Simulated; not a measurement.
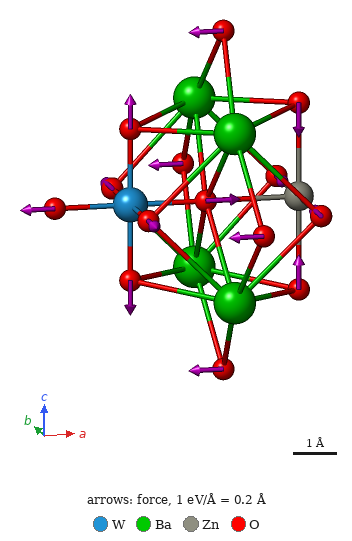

Starting geometry of solid Ba2ZnWO6 (set up in Fm-3m) with the computed forces as purple arrows. The picture is a ball-and-stick view of the atoms within 4.2 Å of the atom that moves most (axes of the conventional cell (4 times the calculation's cell)), seen slightly off an axis. Lengths and directions refer to the drawn axes.

The start goes back to a measured structure.

These are results of DFT, PAW plane waves, PBE, not measurements. Settings: plane-wave cutoff 420 eV; k-point mesh 6 × 6 × 6; occupations cold; smearing width 0.0227 eV; no spin polarisation; cell and atoms relaxed; force threshold 0.03 eV/Å; at most 40 steps.

Is this structure relaxed? If not, where do the atoms go?

Answer. It isn't relaxed: the largest force vector, on O atoms, is 4.30 eV/Å. The atoms end up moving mostly along the starting forces (cosine between the two patterns 1.00). The largest moves relative to the cell, 0.10 Å, are those of O atoms. Ba and W and Zn stay in place. Cell: a = b = c 8.228 → 8.199 Å (−0.3 %). Volume −1.0 %. Some distances before and after: O–Zn 2.271 → 2.158 Å, O–W 1.843 → 1.942 Å, Ba–O 2.917 → 2.901 Å, Ba–W 3.563 → 3.550 Å. Bond angles that change, for instance: Ba–O–Ba 171.6° → 175.7°, W–O–Ba 94.2° → 92.1°, Ba–O–Zn 85.8° → 87.9°. The space group stays Fm-3m (No. 225). Over 3 accepted moves (4 points after the start) the energy falls by 1.231 eV per cell of the calculation. Largest force component: 4.3 eV/Å at the start, 0.00074 eV/Å at the end. Pressure: 11.37 GPa at the start and −0.05 GPa at the end. At 1 point the geometry stayed and the basis and grid were re-selected for the new cell (energy shift of 4.9 meV per cell of the calculation at most each time).

Time and hardware: the run behind this (10 atoms in its input) took 49 s of wall time on 2 threads of Arm Neoverse V2, with a peak memory of 0.53 GiB. The command was `dft run input.yaml --threads 2 --pin off --max-ram 2560MiB --backend cpu --events-out ev --progress --plain --runs-dir out`. The host was shared with other jobs. The program was a development build.
